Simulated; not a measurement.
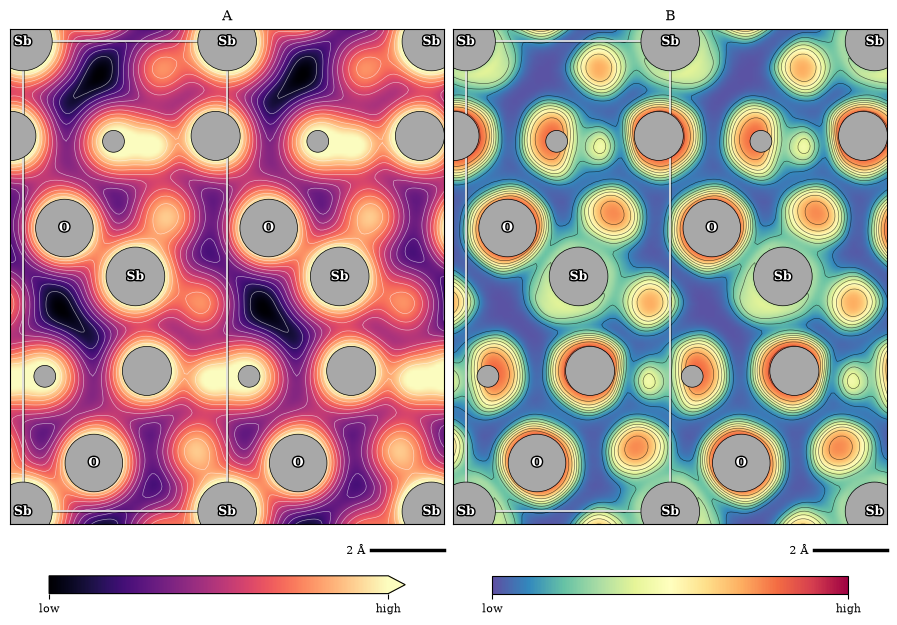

NbSbO4: 2 fields on the (011̄) plane of the conventional cell, with unlabelled colour scales. Grey discs cover the atomic cores.

Space group Pna2₁; not relaxed (largest force 0.8 eV/Å); computed pressure about 7 GPa in this cell.

The calculation used DFT, PBE, plane-wave PAW, default files, scalar-relativistic.

Input file:

```
crystal:
  lattice:
    - [5.557, 0.0, 0.0]
    - [0.0, 4.932, 0.0]
    - [0.0, 0.0, 11.795]
  atoms:
    - { symbol: Nb, position: [0.1055, 0.9917, 0.0] }
    - { symbol: Nb, position: [0.8945, 0.0083, 0.5] }
    - { symbol: Nb, position: [0.3945, 0.4917, 0.5] }
    - { symbol: Nb, position: [0.6055, 0.5083, 0.0] }
    - { symbol: Sb, position: [0.4745, 0.0516, 0.2484] }
    - { symbol: Sb, position: [0.5255, 0.9484, 0.7484] }
    - { symbol: Sb, position: [0.0255, 0.5516, 0.7484] }
    - { symbol: Sb, position: [0.9745, 0.4484, 0.2484] }
    - { symbol: O, position: [0.3697, 0.2767, 0.9557] }
    - { symbol: O, position: [0.6303, 0.7233, 0.4557] }
    - { symbol: O, position: [0.1303, 0.7767, 0.4557] }
    - { symbol: O, position: [0.8697, 0.2233, 0.9557] }
    - { symbol: O, position: [0.1779, 0.8345, 0.8495] }
    - { symbol: O, position: [0.8221, 0.1655, 0.3495] }
    - { symbol: O, position: [0.3221, 0.3345, 0.3495] }
    - { symbol: O, position: [0.6779, 0.6655, 0.8495] }
    - { symbol: O, position: [0.4182, 0.7888, 0.0582] }
    - { symbol: O, position: [0.5818, 0.2112, 0.5582] }
    - { symbol: O, position: [0.0818, 0.2888, 0.5582] }
    - { symbol: O, position: [0.9182, 0.7112, 0.0582] }
    - { symbol: O, position: [0.1529, 0.1676, 0.1603] }
    - { symbol: O, position: [0.8471, 0.8324, 0.6603] }
    - { symbol: O, position: [0.3471, 0.6676, 0.6603] }
    - { symbol: O, position: [0.6529, 0.3324, 0.1603] }
kpoints:
  mp_grid: { grid: [4, 4, 2] }
scf:
  occupations: { method: fermi_dirac, width: 0.02 }
hamiltonian:
  xc: pbe
  pseudopotentials: { kind: paw }
output:
  forces: true
  stress: true
  populations: true
  efg:
    quadrupole_moments_barn: { Nb: -0.32, Sb: -0.543, O: -0.02558 }
    contact_densities: true
  write_density: true
  write_potential: true
  elf: true
  volumetric_format: npy
```

Launched as:

```sh
dft run input.yaml --threads 1 --pin off --max-ram 3072MiB --backend cpu --events-out ev --progress --plain --runs-dir out
```

Below, planes, directions and counts refer to the conventional cell (a = 5.56 Å, b = 4.93 Å, c = 11.79 Å, α = 90.00°, β = 90.00°, γ = 90.00°).

Question: Which field does each panel show? The fields are: electron localisation function and valence pseudo-density.

Answer: Panel A: valence pseudo-density. Panel B: electron localisation function.

A run of the calculation behind this (24 atoms in its input) took 93 s of wall time on one thread of Arm Neoverse V2. The host was shared with other jobs. The program was a development build.
